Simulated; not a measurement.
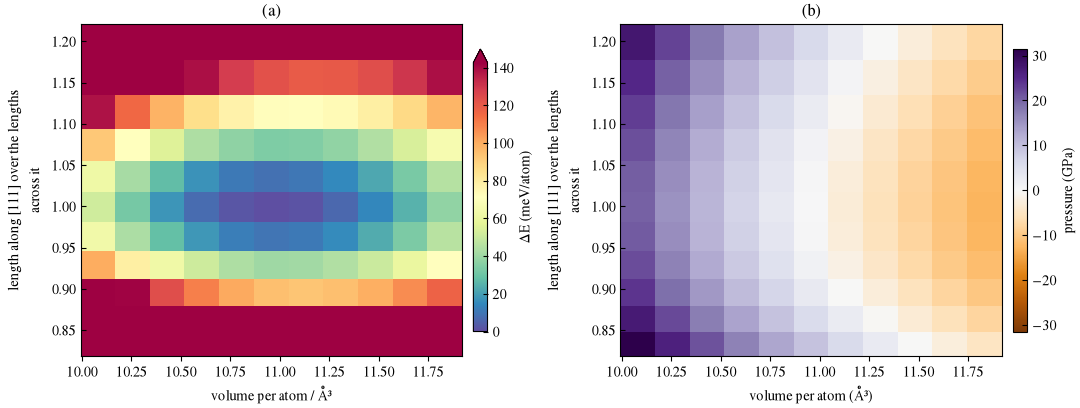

AlNi3 (Fm-3m, No. 225; 4 atoms in the cell). The energy is mapped over volume and the cell's shape. Coordinates scanned: (1) volume per atom; (2) length along [111] over the lengths across it, relative to the cubic cell. Nothing is relaxed (fractional coordinates fixed). Grid: 11 × 11 points. Points are written as (first, second). Energies: meV/atom, counted from the lowest grid point. The runs have no spin polarisation; a magnetic state may lie lower. Level of theory: DFT PBEsol, scalar-relativistic, plane waves, PAW. Settings: cutoff 520 eV, k-mesh 14×14×14, gaussian smearing 0.15 eV, no spin polarisation.

Panel (a) is the energy and panel (b) the computed pressure on the same grid.

The picture shows one coloured cell a grid point, one colour for all values above the top of the scale.

How does the pressure vary over the map, and what is it at the lowest grid point?

Answer. It runs from −12.9 GPa at (11.833 Å³, 1.000) to 31.5 GPa at (10.080 Å³, 0.834). At the lowest grid point, (10.956 Å³, 1.000), it is 0.1 GPa. The pressure is minus the slope of the energy with volume, so it vanishes at the true minimum, which need not be a grid point.

PAW datasets: the set soft_1.

Timing: the run behind this (4 atoms in its input) took 16 min of wall time on 4 threads of AMD EPYC 7R43 (Zen 3). Launch command: `dft run input.yaml --threads 4 --pin off --max-ram 8192MiB --backend cpu --events-out ev --progress --plain --runs-dir out`. The host was shared with other jobs. The program was a development build.
